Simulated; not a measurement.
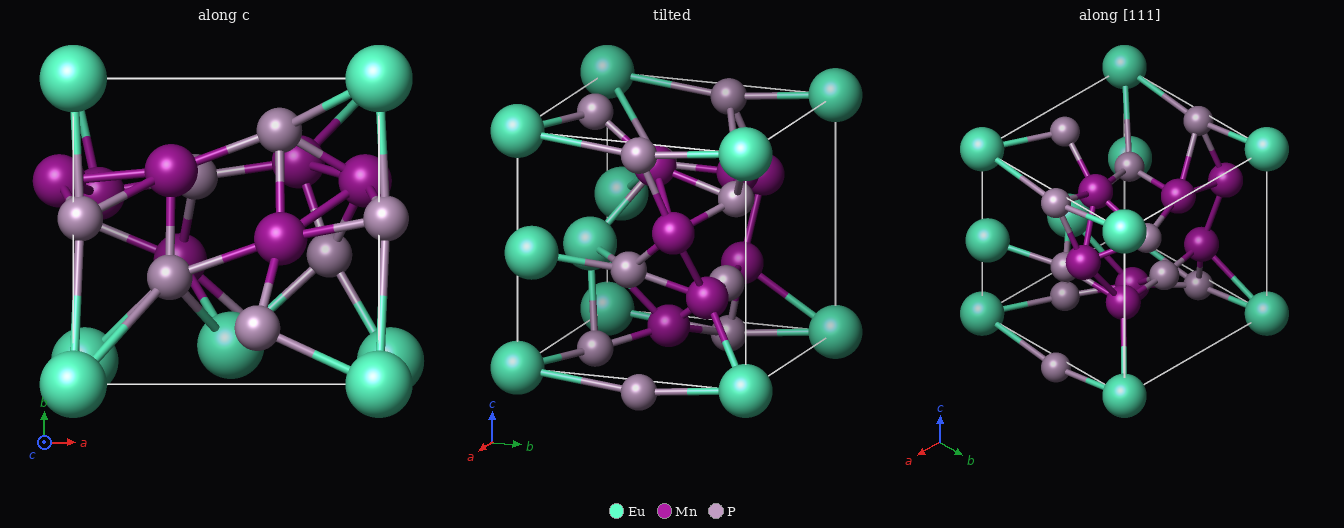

Ball-and-stick drawing of the structure, looking along the c axis, slightly off an axis and along [111]. Atoms at the boundary of the simulation cell (the box) are drawn once for each face, edge or corner they touch. Cell: a = 6.668 Å, b = 6.668 Å, c = 6.668 Å, α = 90.00°, β = 90.00°, γ = 90.00°.

- Its composition is EuMn2P2.
- The atoms as placed leave only P1.
- The atoms show no order inside the cell.
- Counting shared atoms by their share gives 3 Eu, 6 Mn, 6 P, or 15 atoms.

It goes back to a structure based on an entry of the Crystallography Open Database. The atoms were relaxed in a fixed cell with DFT PBE, scalar-relativistic, plane waves, PAW.

Time and hardware: the PBE relaxation behind this (15 atoms in its input) took 41 s of wall time on 8 threads of Arm Neoverse V2, with a peak memory of 0.63 GiB. The host was shared, so the time is rough. The program was a development build.
